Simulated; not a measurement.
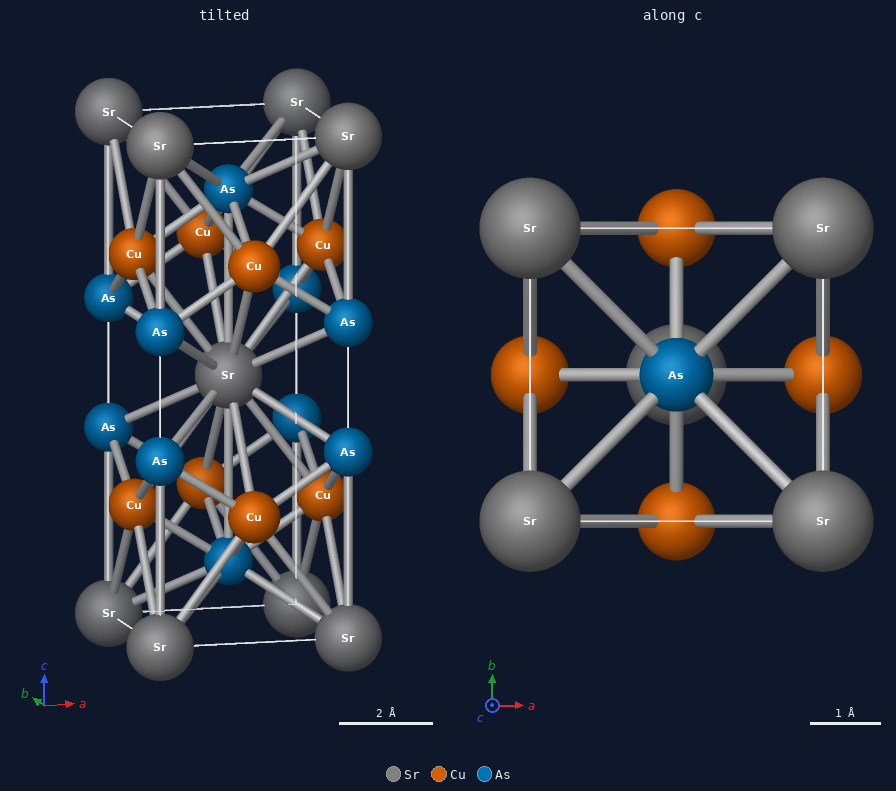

This ball-and-stick model is shown slightly off an axis and along the c axis. The edges of the conventional unit cell are marked. Cell: a = 4.21 Å, b = 4.21 Å, c = 10.99 Å, α = 90.00°, β = 90.00°, γ = 90.00°.

The structure comes from a structure listed in the Materials Project. Earlier steps of the study may have refined or changed the cell and positions. It was run through an electronic-structure code as a DFT input.

What structure is drawn here?

Answer. This is SrCu2As2. It belongs to space group I4/mmm (No. 139) and has a body-centred tetragonal lattice. The prototype is ThCr₂Si₂ type. The cell has 10 atoms, namely 2 Sr, 4 Cu, 4 As.

Calculation details: DFT r2SCAN, scalar-relativistic, plane waves, PAW; a cutoff energy of 500 eV, k-points about 0.18 Å⁻¹ apart, Gaussian smearing of 0.1 eV, no spin polarisation.

How large a gap does the method give, if there is one?

Answer. No gap: in this calculation bands cross the Fermi level.

Predict the Bader charges.

Answer. Sr +1.44 e; Cu +0.14 e; As -0.86 e.

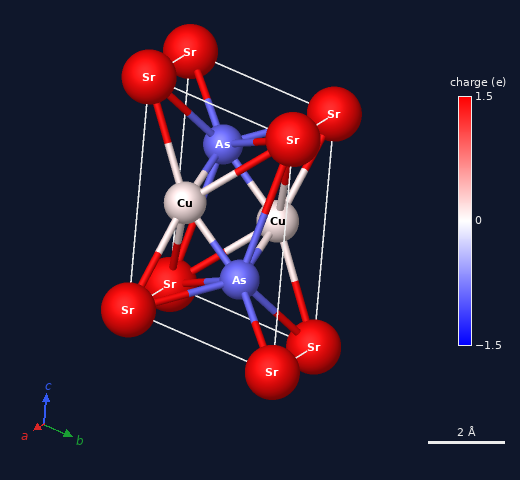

The atoms coloured by those charges. The run's cell of 5 atoms is drawn in a reduced setting, so axes and origin can differ from the first picture.

Is the structure in equilibrium?

Answer. No. The largest force is 0.17 eV/Å, on As. The pressure is -1.9 GPa, so the cell would contract.

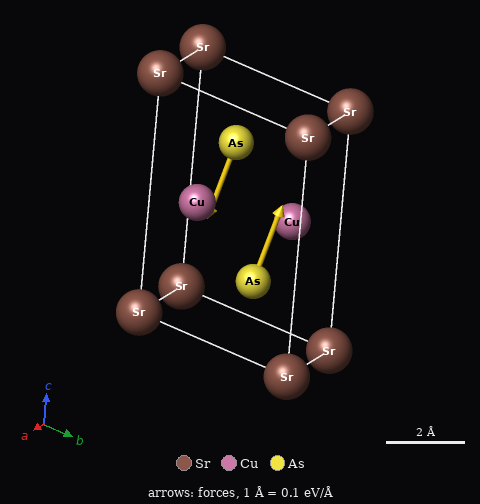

The forces as arrows. The run's cell of 5 atoms is drawn in a reduced setting, so axes and origin can differ from the first picture.

Run time: a run of the r2SCAN single point behind this (5 atoms in its input) took 3.2 min (wall time) on 2 threads of Arm Neoverse V2, with a peak memory of 2.1 GiB. Command: `dft run input.yaml --threads 2 --pin off --max-ram 5120MiB --backend cpu --events-out ev --progress --plain --runs-dir out`. The host was shared, so the time is rough. The program was a development build.
